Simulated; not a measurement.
# ZnS: what the fields show

```xyz
16
Lattice="3.8087 0.0000 0.0000 0.0000 6.5969 0.0000 0.0000 0.0000 12.4665" Properties=species:S:1:pos:R:3 pbc="T T T"
Zn    0.0000    0.0358    0.0014
Zn    1.9044    3.3343    0.0014
Zn    1.9044    3.2626    6.2346
Zn    0.0000    6.5611    6.2346
Zn    0.0000    2.3490    3.1175
Zn    1.9044    5.6474    3.1175
Zn    1.9044    0.9495    9.3507
Zn    0.0000    4.2480    9.3507
S     0.0000    0.1348    2.3342
S     1.9044    3.4332    2.3342
S     1.9044    3.1637    8.5675
S     0.0000    6.4622    8.5675
S     0.0000    2.1731    5.4551
S     1.9044    5.4716    5.4551
S     1.9044    1.1254   11.6883
S     0.0000    4.4238   11.6883
```

Space group Cmc2₁.

Computed with DFT r2SCAN, scalar-relativistic, plane waves, PAW.

The density is the valence pseudo-density of a PAW calculation; it isn't the true density close to the nuclei.

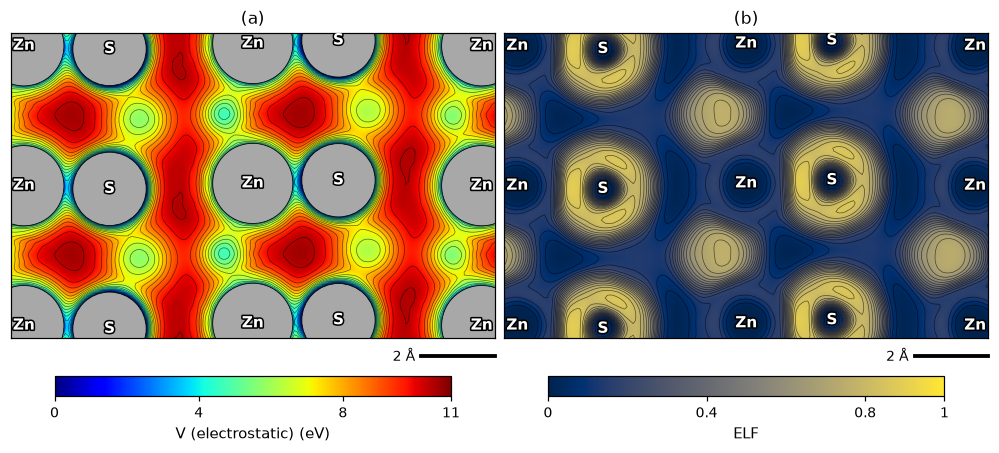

Figure 1. (a) electrostatic potential energy of an electron; (b) electron localisation function on the (110) plane of the conventional cell. Grey discs cover the atomic cores in the potential map.

Question: What do the fields say about this system?

Answer: The section cuts through Zn and S sites. Zn–S (2.33 Å): the ELF peaks at about 0.90 in the valence shell of S, 0.9 Å from its nucleus, and is about 0.55 at the midpoint. Outside the cores the potential energy rises away from the atoms and is highest about 2.1 Å from the nearest atoms; its zero is arbitrary.

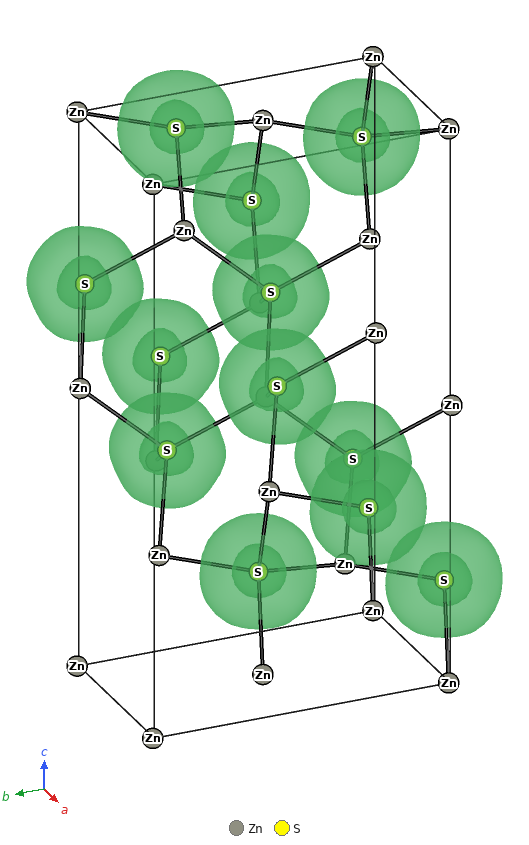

Figure 2. Isosurface of the ELF at 0.7 (green), seen at an oblique angle. Core shells and regions of very low density are left out. Sticks mark near contacts.

Question: Where are the electrons localised?

Answer: The surface consists of eight regions wrapped around S (the valence shell of each), counted in one cell of 16 atoms. Regions shared between cells count once.

Question: Does the calculation give a band gap?

Answer: It is gapped, with a Kohn–Sham gap of 2.7 eV at the computed k-points, an upper bound to the gap of this method.

Run time: a run of the r2SCAN single point behind this (8 atoms in its input) needed 10 s (wall time) on 2 threads of Intel Xeon 6975P-C (Granite Rapids), with a peak memory of 0.79 GiB. Launch command: `dft run input.yaml --threads 2 --pin off --max-ram 5120MiB --backend cpu --events-out ev --progress --plain --runs-dir out`. The host was shared with other jobs. The program was a development build.
